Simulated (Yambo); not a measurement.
System: zincblende AlAs, space group F-43m, 2 atoms in the primitive cell; cubic a = 5.661 Å. Starting point: PBE, PseudoDojo 0.4.1 SR PBE standard, no spin polarisation, no spin-orbit coupling, 4×4×4 k mesh, 1143 eV cutoff, fixed occupations (Yambo 5.3.0). Many-body step: GW with frequency dependence of W plasmon pole, bands in the response 109, bands in the self-energy 109, cutoff of the response matrix 6 Ry and cutoff of exchange and Vxc 84 Ry.

In PBE the smallest gap over these k points is 1.44 eV, with direct gaps of 2.05 eV at Γ, 2.97 eV at L and 3.61 eV at X.

Question: What does GW give?

Answer: Over the k points that were corrected, the smallest gap goes from 1.44 eV in PBE (Γ to X) to 2.96 eV in GW (Γ to X), a change of +1.52 eV (+105 %). Counted from the valence top, the lowest empty level moves by +1.41 eV at Γ, +1.42 eV at L and +1.52 eV at X; over the 8 points that were corrected the shifts run from +1.39 to +1.52 eV: a spread of 0.13 eV on a mean of 1.44 eV, so one scissor shift describes this level well. The top filled level also moves against the valence top, by +0.08 eV at W. The quasiparticle weight (renormalisation factor) lies between 0.78 and 0.82 for the top filled and first empty levels.

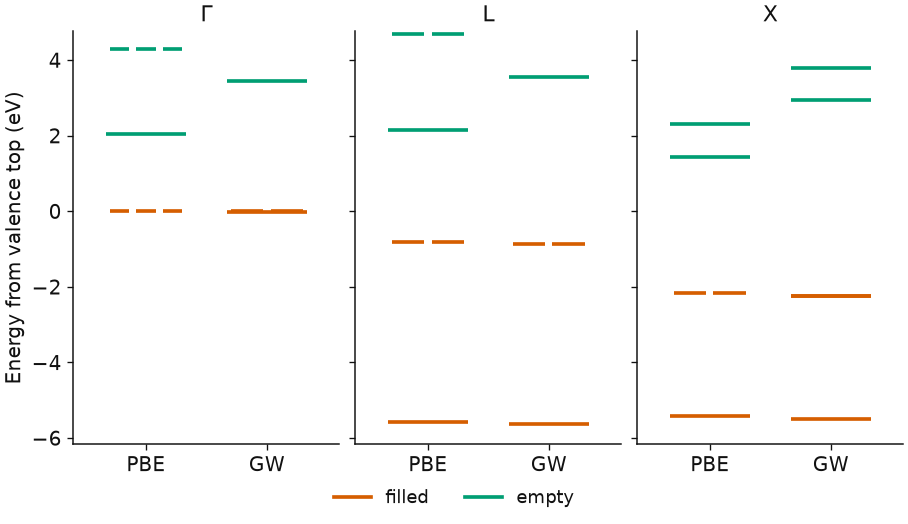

Levels at Γ, L and X in PBE and in GW, each set counted from its own valence top. Only the states that were corrected are drawn, so degenerate partners can be missing.

| k point | PBE direct gap (eV) | GW direct gap (eV) |
| --- | --- | --- |
| Γ | 2.05 | 3.46 |
| L | 2.97 | 4.43 |
| X | 3.61 | 5.19 |

The k mesh is coarse (spacing up to 0.48 Å⁻¹), so the values aren't converged. The potentials hold a filled d shell without the s and p states of that shell, which can shift GW gaps by tenths of an eV, either way. Between passes the levels were reset to the linearisation about the Kohn-Sham level, since this version mixes two points of expansion; the levels printed in its table differ. Spin-orbit coupling is left out, which matters for As. Bands, cutoffs and mesh are finite, so these values aren't at the basis limit.

Timing: a run of the Yambo calculation behind this (2 atoms in its input) took 16 min of wall time on one thread of Arm Neoverse V1. The host was shared with other jobs. The ground-state run before it isn't counted.
